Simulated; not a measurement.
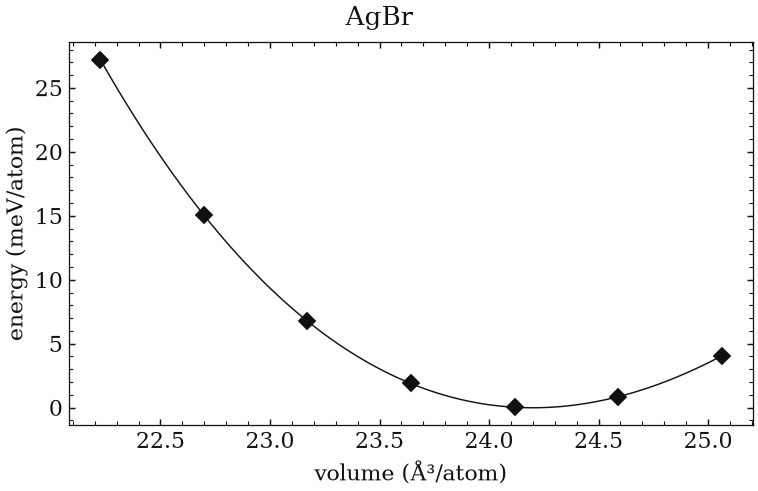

The figure shows the energy against volume for AgBr, space group Fm-3m (No. 225).

Cell as given: a = 4.059 Å, b = 4.059 Å, c = 4.059 Å, α = 60.00°, β = 60.00°, γ = 60.00°; 2 atoms.

Method: all-electron LAPW DFT, no spin polarisation; energies at scaled volumes of the given cell, shape and fractions fixed, counted from the fit's minimum, third-order Birch-Murnaghan fit. Level: r2SCAN.

- k mesh: 8×8×8
- occupations: Fermi–Dirac
- smearing width: 0.05 eV
- potentials: all electron LAPW, scalar relativistic
- program settings: basis error eV/atom 0.001

This calculation gives: equilibrium volume 24.20 Å³/atom and bulk modulus 45.4 GPa.

Now Ag is replaced by K on all its sites, which gives KBr in the same structure. The second calculation uses k mesh 7×7×7. Predict the effect.

The equilibrium volume rises from 24.20 to 36.06 Å³/atom (+49 %) and the bulk modulus falls from 45.4 to 15.9 GPa (−65 %).

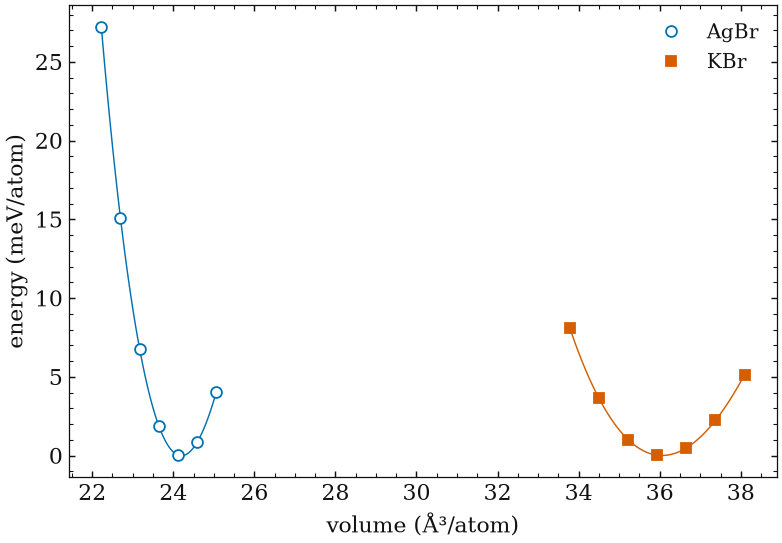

The two results together.

V0 and the bulk modulus come from third-order Birch–Murnaghan fits.

Timing: of two timed runs behind this (r2SCAN equation of state; inputs of 2 atoms), the shorter needed 46 s of wall time and the longer 70 s, on one thread of AMD EPYC 7R13 (Zen 3) or AMD EPYC 7R43 (Zen 3). The hosts were shared, so the times are rough. The program was a development build.
